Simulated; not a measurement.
The structure in question:

```
Fe Si
1.0
     4.21644    0.00000    0.00000
    -2.10822    3.65155    0.00000
     0.00000    0.00000    2.45544
Fe Si
1 2
Direct
  0.00000 0.00000 0.00000
  0.33333 0.66667 0.50000
  0.66667 0.33333 0.50000
```

Summarise the structure in words.

Answer. The solid is FeSi2. Space group P6/mmm (No. 191), lattice primitive hexagonal. Its structure type: AlB₂ type. Atoms per cell: 3 (1 Fe, 2 Si). Fe is coordinated by twelve Si and two Fe (2.73 Å to Si, 2.46 Å to Fe). The coordination shell of Si holds six Fe and five Si (2.73 Å to Fe, 2.43 to 2.46 Å to Si). The bonds build a three-dimensional framework.

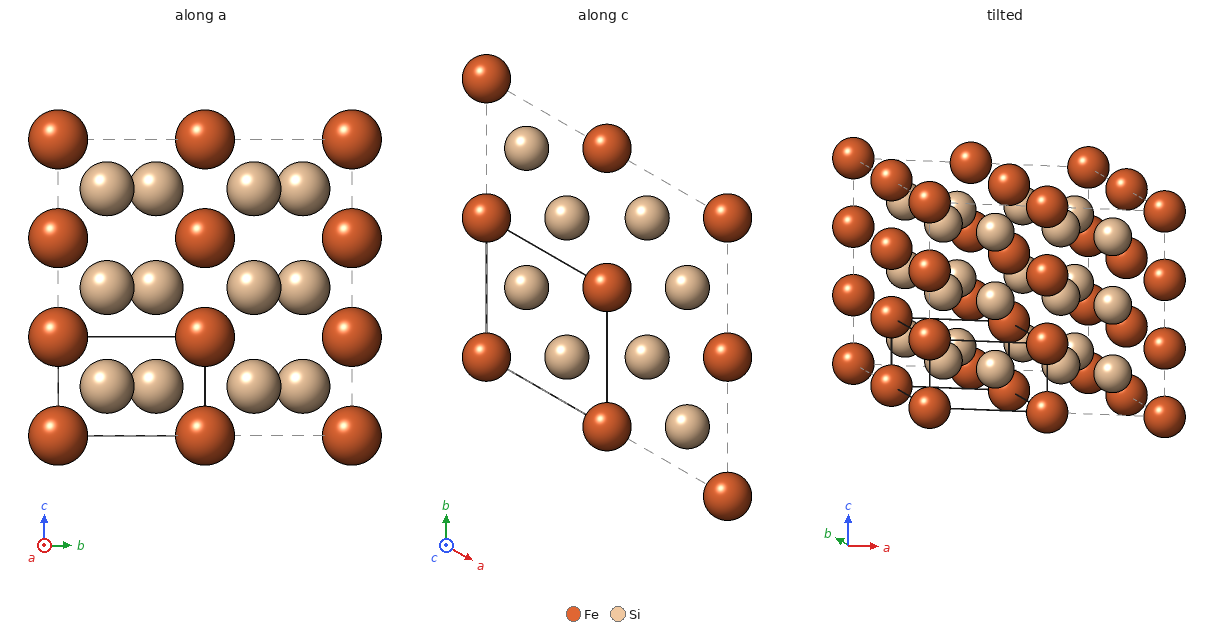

Spheres-only drawing of the structure, looking along the a axis, along the c axis and slightly off an axis. The conventional unit cell (solid box) is repeated to 2×2×3 cells.

Origin of the cell: a structure as deposited in the Crystallography Open Database, with elements exchanged, so it need not be a known form of the compound. The geometry is the end of a relaxation with DFT PBEsol, scalar-relativistic, plane waves, PAW.

The PBEsol cell relaxation behind this (3 atoms in its input) took 36 s on one thread (processor not recorded). The program was a development build.
